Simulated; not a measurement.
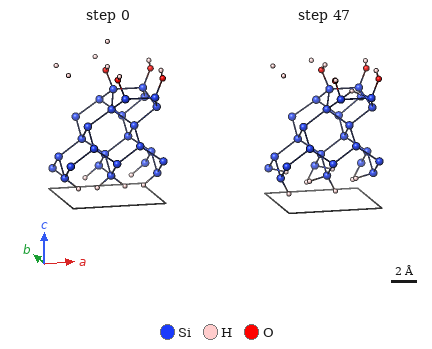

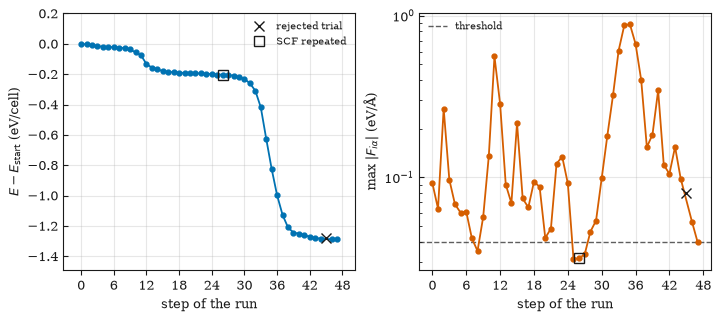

First and last geometry of a constrained relaxation of a slab of composition Si24H13O4 (cut from the Fd-3m phase), with the history of the run. A ball-and-stick model of the cell of the calculation, outlined in the plane, without the vacuum (origin shifted), seen slightly off an axis.

Case: 1 H a cell, anchor, over a top H site. The slab is the (1 0 0) face of Si with H on it. 12 atoms are held fixed.

Level of theory: DFT PBE+D3(BJ), scalar-relativistic, plane waves, PAW. Settings: plane-wave cutoff 420 eV; k-point mesh 2 × 2 × 1; occupations gaussian; smearing width 0.05 eV; collinear spin; dipole correction; atoms relaxed in a fixed cell; force threshold 0.04 eV/Å; at most 100 steps.

### What do the curves and the structures tell?

It converged. Over 45 accepted moves (47 points after the start) the energy falls by 1.287 eV per cell of the calculation. Largest force component left free by the constraints: 0.092 eV/Å at the start, 0.04 eV/Å at the end. The line search rejected the trial step at point 45 of the run, counted from 0. 1 step only repeated the SCF at the same geometry. The forces were under the threshold at step 8 (counted from 0), but the run went on from there. An H atom moves most: 4.60 Å at 35° to the normal (−c side). By element the largest moves are H 4.60 Å, O 0.24 Å, Si 0.09 Å. The lattice vectors keep their values. Near-neighbour distances that change, for instance: H–Si 6.051 → 1.834 Å, H–Si 5.201 → 1.759 Å, Si–Si 2.448 → 2.530 Å, Si–Si 2.356 → 2.319 Å. New near contacts form: H–Si (5.20 → 1.76 Å). Among the angles between lasting bonds that change: Si–Si–H 111.5° → 98.4°, Si–Si–H 111.2° → 98.2°, Si–Si–H 111.5° → 98.7°. The program noted that the starting moments weren't kept.

Limits of the set-up: the k-point mesh may be coarse for a cell with partly filled bands; the periodic images lie only 7.7 Å apart, so the values are limited by the cell's size.

The PBE+D3(BJ) relaxation behind this (41 atoms in its input) took 17 min of wall time on 4 threads of Intel Xeon 6975P-C (Granite Rapids), with a peak memory of 4.4 GiB. Launch command: `dft run input.yaml --threads 4 --pin off --max-ram 10240MiB --backend cpu --events-out ev --progress --plain --runs-dir out`. The host was shared, so the time is rough. The program was a development build.
